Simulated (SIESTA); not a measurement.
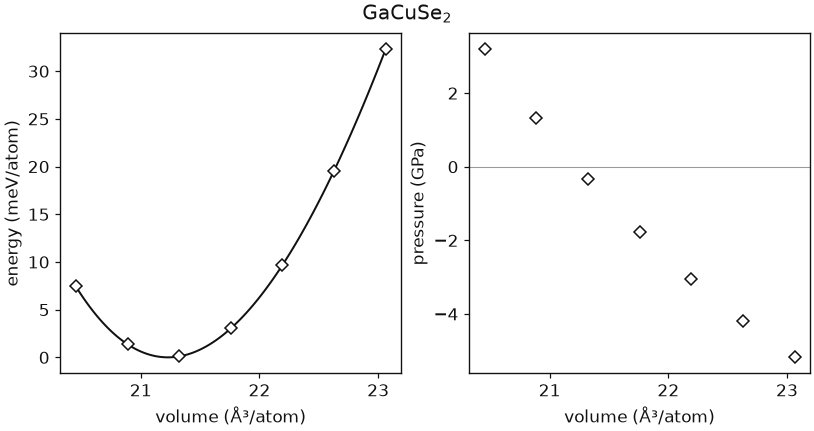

Plotted: energy and pressure against volume for GaCuSe₂, space group I-42d (No. 122).

Cell as given: a = 6.796 Å, b = 6.796 Å, c = 6.796 Å, α = 131.16°, β = 131.16°, γ = 71.56°; 8 atoms.

Calculation (SIESTA 5.4.2): DFT in numerical atomic orbitals with pseudopotentials, no spin polarisation; energies at scaled volumes of the given cell, shape and fractions fixed, counted from the fit's minimum, third-order Birch-Murnaghan fit. Level: LDA.

| setting | value |
| --- | --- |
| k mesh | 5×5×5 |
| occupations | Fermi–Dirac |
| smearing width | 0.05 eV |
| potentials | PseudoDojo 0.4 standard, converted to PSML, two zetas on semicore shells |
| program settings | basis DZP, mesh cutoff 800 Ry |

Question: How stiff is the solid, and where is its volume at rest?

Answer: A third-order Birch–Murnaghan fit gives V0 = 21.23 Å³/atom, B0 = 77.6 GPa and B′ = 5.2.

Question: How does the pressure vary with volume?

Answer: It falls from 3.20 GPa at volume 20.45 Å³/atom to −5.18 GPa at 23.06 Å³/atom, and changes sign near 21.23 Å³/atom.

Keep in mind: mulliken charges of long orbitals; short basis over semicore shells; the atomic fractions, and in a volume scan the shape, are frozen while scaling, which makes layered, chain and framework solids too stiff.

Timing: a run of the LDA equation of state behind this (8 atoms in its input) took 24 min of wall time on one thread of Arm Neoverse V2. The host was shared with other jobs.
